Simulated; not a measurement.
**Si: density, localisation and related maps**

The calculation's input:

```
crystal:
  lattice:
    - [2.7515699556, 0.0, 0.0]
    - [-1.3757849778, 2.3829294819, 0.0]
    - [0.0, 0.0, 2.3430366705]
  atoms:
    - { symbol: Si, position: [0.0, 0.0, 0.0] }
basis:
  ecutwfc: 500
kpoints:
  mp_grid: { grid: [24, 24, 20] }
hamiltonian:
  xc: r2scan
scf:
  occupations: { method: gaussian, width: 0.15 }
output:
  forces: true
  stress: true
  eigenvalues: true
  write_density: true
  write_potential: true
  elf: true
  volumetric_format: npy
```

Launched as:

```sh
dft run input.yaml --threads 1 --pin off --max-ram 2560MiB --backend cpu --events-out ev --progress --plain --runs-dir out
```

Below, planes, directions and counts refer to the conventional cell (a = 2.75 Å, b = 2.75 Å, c = 2.34 Å, α = 90.00°, β = 90.00°, γ = 120.00°).

Space group P6/mmm; a structure from a database of computed crystals, not necessarily the ambient phase; changed on purpose from its base cell (strain +0.050 along x and y, -0.050 along z, atoms carried along).

Theory: DFT r2SCAN, scalar-relativistic, plane waves, PAW.

The density is the valence pseudo-density of a PAW calculation; it isn't the true density close to the nuclei.

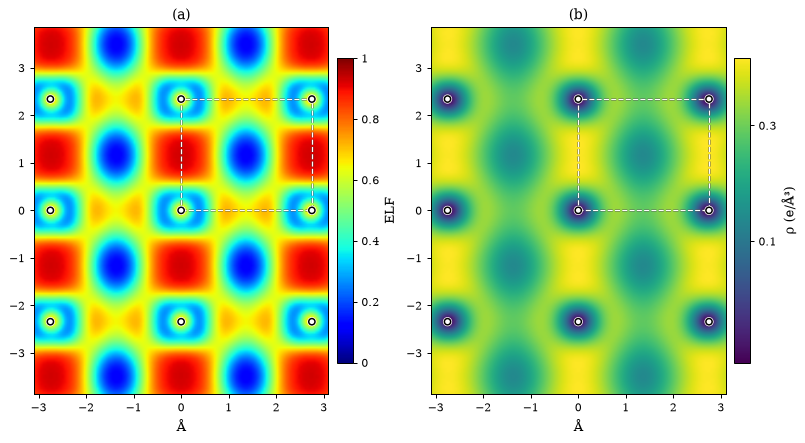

Figure 1. (a) electron localisation function; (b) valence charge density (pseudo) on the (010) plane of the conventional cell. Circles mark the nuclei in the plane (Si).

Read the bonding off the picture.

Answer.
- Atoms in the plane: Si.
- Si–Si (2.34 Å): ρ is about 0.56 e/Å³ halfway; the ELF peaks at about 0.95 between the atoms.
- Between the atoms the lowest density in this plane is 0.12 e/Å³.

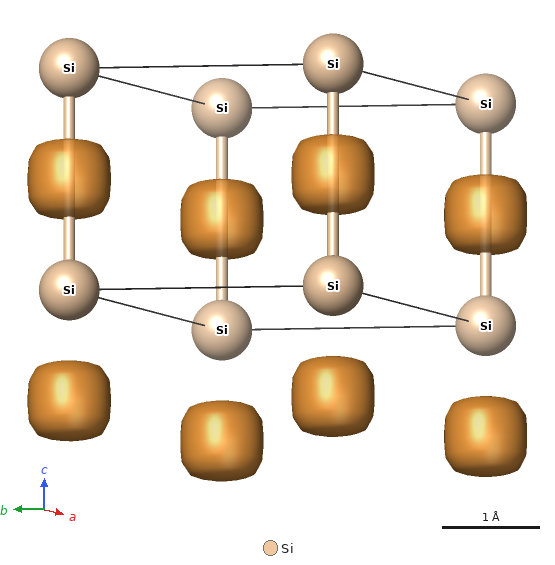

Figure 2. Isosurface of the ELF at 0.85 (orange), seen at an oblique angle. Core shells and regions of very low density are left out. Sticks mark near contacts.

Describe the localisation domains.

Answer. The ELF exceeds this value in one region between bonded Si–Si atoms, counted in one cell of 1 atoms. Any copies at cell faces, edges or corners count once.

Does the calculation make it a metal, or give it a gap?

Answer. It has no gap at the Fermi level at this level of theory.

The r2SCAN single point behind this needed 9.6 s of wall time on one thread of Intel Xeon at 2.7 GHz, with a peak memory of 0.45 GiB. The host was shared, so the time is rough. The program was a development build.
